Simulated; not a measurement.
AuCClO

```yaml
crystal:
  lattice:
    - [3.93387, 0.00000, 0.00000]
    - [0.00000, 15.88992, 0.00000]
    - [0.00000, 0.00000, 4.82907]
  atoms:
    - { symbol: C, position: [0.00000, 0.11965, 0.75000] }
    - { symbol: C, position: [0.50000, 0.61965, 0.75000] }
    - { symbol: C, position: [0.00000, 0.88035, 0.25000] }
    - { symbol: C, position: [0.50000, 0.38035, 0.25000] }
    - { symbol: Au, position: [0.00000, 0.23871, 0.75000] }
    - { symbol: Au, position: [0.50000, 0.73871, 0.75000] }
    - { symbol: Au, position: [0.00000, 0.76129, 0.25000] }
    - { symbol: Au, position: [0.50000, 0.26129, 0.25000] }
    - { symbol: Cl, position: [0.00000, 0.61982, 0.25000] }
    - { symbol: Cl, position: [0.50000, 0.11982, 0.25000] }
    - { symbol: Cl, position: [0.00000, 0.38018, 0.75000] }
    - { symbol: Cl, position: [0.50000, 0.88018, 0.75000] }
    - { symbol: O, position: [0.00000, 0.04855, 0.75000] }
    - { symbol: O, position: [0.50000, 0.54855, 0.75000] }
    - { symbol: O, position: [0.00000, 0.95145, 0.25000] }
    - { symbol: O, position: [0.50000, 0.45145, 0.25000] }
```

Space group Cmcm; a cell that goes back to a database of computed crystals (as listed there, or changed since), not necessarily the ambient phase.

Theory: DFT LDA, scalar-relativistic, plane waves, PAW.

What can the converged valence pseudo-density and electron localisation function tell about the bonding?

Answer. C–O (1.13 Å): the density is about 4.1 e/Å³ at the midpoint; the ELF peaks at about 0.85 between the atoms (inside overlapping PAW spheres, so only a guide): a short, multiple covalent bond.
Au–C (1.89 Å): ρ is about 1.3 e/Å³ halfway; the ELF peaks at about 0.90 in the valence shell of C, 0.5 Å from its nucleus, and is about 0.30 at the midpoint.
Au–Cl (2.25 Å): ρ is about 0.79 e/Å³ halfway; the ELF peaks at about 0.80 in the valence shell of Cl, 0.8 Å from its nucleus, and is about 0.35 at the midpoint.

Metal or insulator at this level of theory?

Answer. It is gapped, with a Kohn–Sham gap of 1.8 eV at the computed k-points (the band edges may lie off the mesh, which would make the gap smaller).

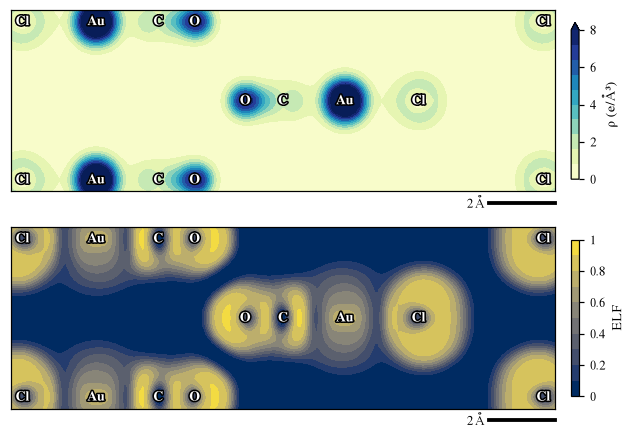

Computed valence pseudo-density and electron localisation function on the (100) plane of the conventional cell, in this order. 

Run time: the LDA cell relaxation behind this (8 atoms in its input) took 2.3 min of wall time on 4 threads of Intel Xeon at 2.5 GHz (Skylake/Cascade Lake), with a peak memory of 0.79 GiB. The command was `dft run input.yaml --threads 4 --pin off --max-ram 10240MiB --backend cpu --events-out ev --progress --plain --runs-dir out`. The host was shared, and the program was a development build.
